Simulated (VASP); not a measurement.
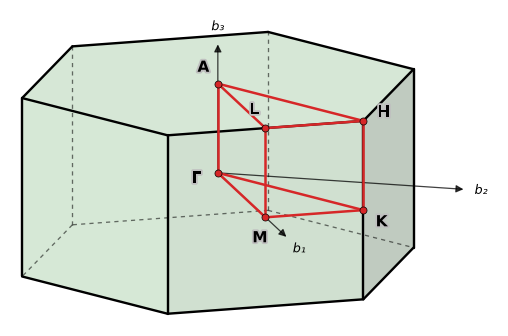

The figure shows the first Brillouin zone with its special points and a band path. Crystal: GaAs, the geometry relaxed with VASP 6.6.1, VASP Kohn-Sham DFT of a periodic cell, RPBE with D4, VASP PAW PBE potentials, recommended. All values are computed from the atomic coordinates in the standard setting (tolerance 0.002 Å).

Labels and path follow the convention of Hinuma et al. (2017), as computed by seekpath; the arrows show the directions of the reciprocal primitive vectors b₁, b₂, b₃.

**What lattice type do the shape and the labels point to?**

A primitive hexagonal lattice (hP; extended symbol hP2). The zone is a hexagonal prism in its combinatorial type: 8 faces (6 with 4 edges, 2 with 6 edges), 18 edges, 12 vertices.

**In which order does the conventional band path visit the special points?**

Γ–M–K–Γ–A–L–H–A | L–M | H–K

Run time: the RPBE+D4 cell relaxation behind this (4 atoms in its input) took 3.5 min of wall time on one MPI rank of Intel Xeon Platinum 8488C (Sapphire Rapids). Command: `mpirun -np 1 vasp_std > vasp.out`. The host was shared with other jobs.
